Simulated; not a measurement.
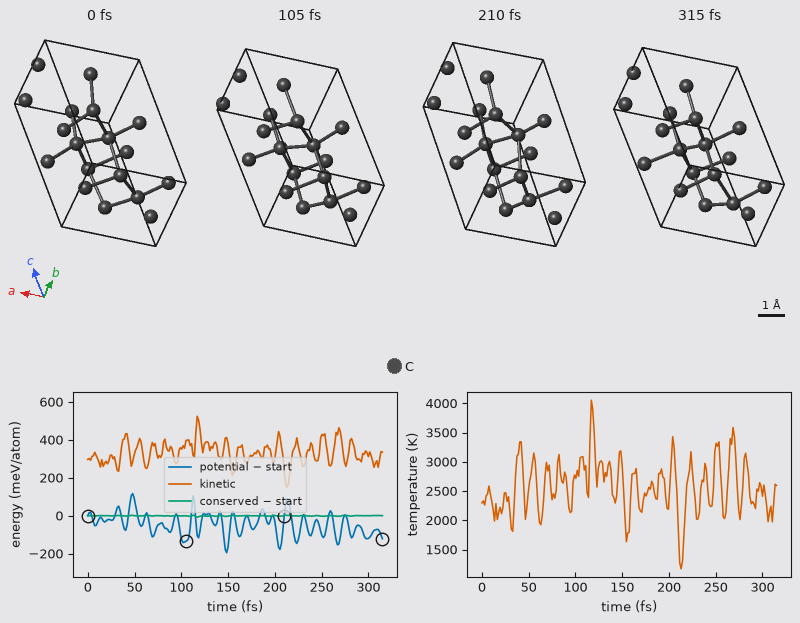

Molecular dynamics of a 16-atom cell of C, 315 fs long. It starts from the last geometry of an earlier run, with fresh velocities. Frames and the history of the run. A ball-and-stick model of the reduced simulation cell, seen from a free direction. Bonds to atoms that aren't drawn are left out. Lengths and directions refer to the drawn axes.

The calculation used DFT PBE-D3(BJ), scalar-relativistic, plane waves, PAW. Settings: plane-wave cutoff 420 eV; k-point mesh 3 × 3 × 3; Fermi-Dirac smearing 0.3 eV; low-accuracy preset; volume 1.15 times that of the reference cell; Langevin thermostat and barostat (NPT); set temperature 2450 K; time step 1.5 fs; friction 0.02 per fs; target pressure 1 GPa.

Q: What happens in this trajectory?

A: In the second half of the run the atoms are, in the root-mean-square, this far from where they began (common drift taken out): C 0.20 Å. That is small against the typical shortest distance between atoms in the first frame, about 1.5 Å: the atoms vibrate about their sites and the arrangement holds. The mean temperature in the second half is 2531 K (standard deviation 447 K). The pressure hasn't settled at its target of 1.0 GPa. The potential energy in the second half lies on average 58.4 meV per atom below the first frame. The mean pressure there is −4.6 GPa. The volume ends −11.5 % from the start.

Limits of the set-up: the program's low-accuracy preset was used.

Cost: 10 min on 1 thread of Intel(R) Xeon(R) 6975P-C (Granite Rapids) (shared host), peak memory 0.54 GiB.
